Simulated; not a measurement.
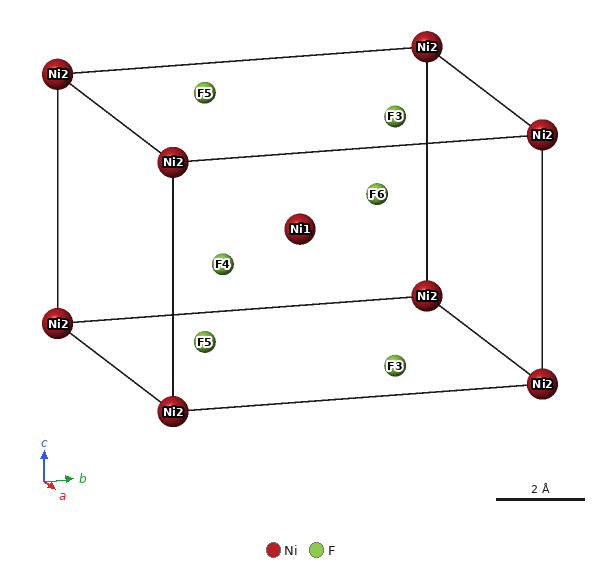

**Figure 1.** The structure as given in the input (ball-and-stick view of the cell of the calculation, seen slightly off an axis; atoms are numbered from 1 in the order of the input).

Single-point calculation of NiF2

System: NiF2 (P4₂/mnm, 6 atoms in the cell).
Method: DFT, PBE, plane waves, PAW, Ueff = 6.2 eV on Ni d.

The structure derives from a Materials Project entry. The run did not end well. Figures and captions count atoms from 1; the log counts them from 0 in places.

### Output
```
Ni: projections on atomic orbitals take those of the free atom [Ne] 3s2 3p6 3d8 4s2, of charge +0.00 (hamiltonian.pseudopotentials.projection_atoms); the dataset's partial waves leave at most 1.6e-6 of an orbital's norm unspanned inside its sphere
F: projections on atomic orbitals take those of the free atom [He] 2s2 2p5, of charge +0.00 (hamiltonian.pseudopotentials.projection_atoms); the dataset's partial waves leave at most 1.6e-8 of an orbital's norm unspanned inside its sphere
Engine: dft, aarch64-unknown-linux-gnu
Pseudopotentials: kind: paw
Pseudopotential: Ni, paw, valence charge 18, recommended cutoff 420 eV (normal), Ni.paw
Pseudopotential: F, paw, valence charge 7, recommended cutoff 420 eV (normal), F.paw
Functional definition: PBE
  parameter kappa = 0.804
  parameter beta = 0.06672455060314922
  exchange = pbe_x(kappa = kappa, mu = beta*pi^2/3)
  correlation = pbe_c(beta = beta)
Crystal: 6 atoms, lattice volume = 466.092 Å³
Basis set: ecut = 420 eV, 9091 PW (Γ), exchange–correlation on 120×120×80 points (8 copies of the dense FFT grid, shifted against one another)
Bands: 41, of which v1, the nominal top of the filled ones, is band 32 counted from 1 (31 counted from 0)
Symmetry: 16 space group operations
Space group: P42/mnm (ITA 136), of the structure as read, at distance tolerance 7.8e-5 Å
Magnetic group: BNS 136.495 (UNI 1155), of the structure as read, at distance tolerance 7.8e-5 Å
k-points: 50 of 288
Non-local potential: Ni, projectors of the file, l = 0: 3, l = 1: 2, l = 2: 3, l = 3: 1
Non-local potential: F, projectors of the file, l = 0: 2, l = 1: 2, l = 2: 1
PAW form: soft (Blöchl's): semilocal exchange-correlation on the pseudo side does not see the compensation charge
PAW one-centre angular grid: Ni, 590 points (default); XC on 64 Gauss nodes
PAW one-centre angular grid: F, 110 points (default); XC on 64 Gauss nodes
Starting moments: Σ|m| = 3.9 μB on 2 of 6 sites
Initial wavefunctions: pseudopotential atomic-orbital guess
Functional: x = pbe(κ = 0.804, μ = 0.2195149727645171), c = pbe(β = 0.06672455060314922)
SCF iter   1: F=—  HF=-14958.082064 eV  |F-HF|=—  |Δ(HF+E_count)|=         —  Δρ=1.84e-1 (↑9.65e-2 ↓1.84e-1)  dr2=3.50e2  dr2_m=1.50e1  M=0.188 μB ∫|m|=0.226 μB  β_m=0.30  ethr=3.10e-3  ⟨swp⟩=8.7  Hψ=18854  notcnv=0
preconditioner: auto → none  [metal: Δε(μ)=0.001 eV  Ē_g=6.749 eV  σ=0.020 eV  W_gap=0.03  n_scr=62 (ndim 8)  ℏωp=9.4 eV  f_vac=0.604  D(μ)=61.88/eV (n_scr^D=928)  sad-step TF]
SCF iter   2: F=—  HF=-14895.644615 eV  |F-HF|=—  |Δ(HF+E_count)|=    6.24e1  Δρ=8.66e-2 (↑3.45e-2 ↓8.66e-2)  dr2=4.07e1  dr2_m=8.02e0  M=1.666 μB ∫|m|=1.920 μB  β_m=0.30  ethr=3.10e-3  ⟨swp⟩=4.9  Hψ=12361  notcnv=0  defer=100
SCF iter   3: F=—  HF=-14898.739413 eV  |F-HF|=—  |Δ(HF+E_count)|=    3.09e0  Δρ=9.62e-2 (↑4.45e-2 ↓9.62e-2)  dr2=6.71e1  dr2_m=3.78e0  M=4.000 μB ∫|m|=4.075 μB  β_m=1.00  ethr=3.10e-3  ⟨swp⟩=4.0  Hψ=10628  notcnv=0  defer=173
SCF iter   4: F=—  HF=-14889.900609 eV  |F-HF|=—  |Δ(HF+E_count)|=    8.84e0  Δρ=1.09e-1 (↑2.82e-2 ↓1.09e-1)  dr2=3.94e1  dr2_m=1.56e1  M=1.964 μB ∫|m|=2.078 μB  β_m=0.30  ethr=3.10e-3  ⟨swp⟩=3.9  Hψ=11743  notcnv=0  defer=179
SCF iter   5: F=—  HF=-14889.601264 eV  |F-HF|=—  |Δ(HF+E_count)|=   2.99e-1  Δρ=9.05e-2 (↑1.83e-2 ↓9.05e-2)  dr2=2.85e1  dr2_m=1.12e1  M=4.000 μB ∫|m|=4.110 μB  β_m=0.30  ethr=3.10e-3  ⟨swp⟩=2.9  Hψ=7888  notcnv=0  defer=174
SCF iter   6: F=—  HF=-14893.319254 eV  |F-HF|=—  |Δ(HF+E_count)|=    3.72e0  Δρ=8.61e-2 (↑1.77e-2 ↓8.61e-2)  dr2=4.93e1  dr2_m=5.23e0  M=4.000 μB ∫|m|=4.265 μB  β_m=1.00  ethr=3.10e-3  ⟨swp⟩=3.9  Hψ=8338  notcnv=0  defer=174
SCF iter   7: F=—  HF=-14892.128047 eV  |F-HF|=—  |Δ(HF+E_count)|=    1.19e0  Δρ=4.21e-2 (↑3.78e-2 ↓4.21e-2)  dr2=3.34e1  dr2_m=2.30e-2  M=4.000 μB ∫|m|=4.190 μB  β_m=1.00  ethr=3.10e-3  ⟨swp⟩=3.0  Hψ=8977  notcnv=0  defer=336
SCF iter   8: F=—  HF=-14892.501132 eV  |F-HF|=—  |Δ(HF+E_count)|=   3.73e-1  Δρ=3.47e-2 (↑3.25e-2 ↓3.47e-2)  dr2=2.43e1  dr2_m=6.38e-3  M=4.000 μB ∫|m|=4.158 μB  β_m=0.30  ethr=3.10e-3  ⟨swp⟩=2.6  Hψ=6418  notcnv=0  defer=337
Mixer restart at iter 8: flushing history
spin-set hold released at iteration 8 (site moments contracting): the magnetisation degrees of freedom join the quasi-Newton model from the next iteration; the mixer history was flushed
SCF iter   9: F=—  HF=-14909.469224 eV  |F-HF|=—  |Δ(HF+E_count)|=    1.70e1  Δρ=1.58e-1 (↑5.84e-2 ↓1.58e-1)  dr2=2.16e2  dr2_m=1.79e1  M=2.704 μB ∫|m|=2.765 μB  β_m=0.15  ethr=3.10e-3  ⟨swp⟩=3.5  Hψ=11231  notcnv=0  defer=370  recentre
SCF iter  10: F=—  HF=-14891.223962 eV  |F-HF|=—  |Δ(HF+E_count)|=    1.82e1  Δρ=3.00e-2 (↑2.28e-2 ↓3.00e-2)  dr2=1.68e1  dr2_m=6.58e-2  M=4.000 μB ∫|m|=4.156 μB  β_m=0.08  ethr=3.10e-3  ⟨swp⟩=3.8  Hψ=9540  notcnv=0  defer=100
```

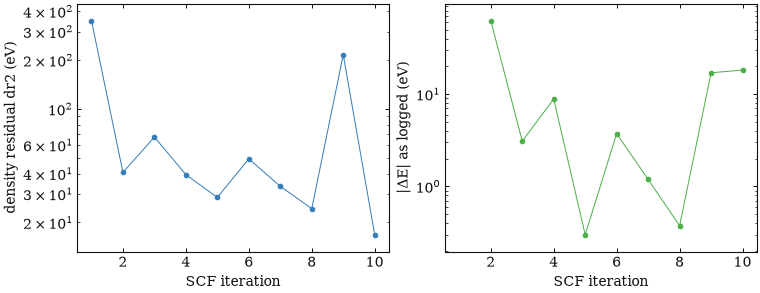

**Figure 2.** Convergence of the self-consistent field: density residual dr2 and size of the energy change against the SCF iteration. The run ended after 10 iterations.

```
Error: SIGTERM received: cancelled by the caller after 10 completed SCF iterations
```

This output came from the following input.

### Input file
```yaml
crystal:
  lattice:
    - [8.89105807, 0.0, 0.0]
    - [0.0, 8.89105807, 0.0]
    - [0.0, 0.0, 5.89610007]
  atoms:
    - { symbol: Ni, position: [0.5, 0.5, 0.5], spin: 1.95 }
    - { symbol: Ni, position: [0.0, 0.0, 0.0], spin: 1.95 }
    - { symbol: F, position: [0.6962747535, 0.6962747535, 0.0] }
    - { symbol: F, position: [0.8037252465, 0.1962747535, 0.5] }
    - { symbol: F, position: [0.3037252465, 0.3037252465, 0.0] }
    - { symbol: F, position: [0.1962747535, 0.8037252465, 0.5] }
basis:
  ecutwfc: 420
kpoints:
  mp_grid: { grid: [6, 6, 8] }
hamiltonian:
  xc: pbe
  hubbard: { sites: [{ species: Ni, l: d, u_eff: 6.2 }] }
scf:
  occupations: { method: gaussian, width: 0.02 }
  max_iter: 80
output:
  forces: true
  eigenvalues: true
  stress: true
magnetization:
  spin_polarized: true
```

Launch command:
```bash
dft run input.yaml --threads 1 --pin off --max-ram 2560MiB --backend cpu --events-out ev --progress --plain --runs-dir out
```

### Outcome

```json
{"quantity": "outcome", "value": "stopped at the time limit"}
{"quantity": "space group (tolerance 0.01 Å)", "value": "P4₂/mnm (136)"}
{"quantity": "hardware", "value": "1 thread of Arm Neoverse V1, 24 GiB of memory available, shared host"}
{"quantity": "wall time", "value": "2.5 min"}
{"quantity": "peak memory", "value": "1.7 GiB"}
```

### Diagnosis

A setting was made wrong on purpose: a lattice typed in bohr (`crystal.lattice`). Numbers in bohr are read as ångström, so the cell is 1.89 times too large and the atoms hardly bond. The run was cut off by its time limit, so the output is incomplete.
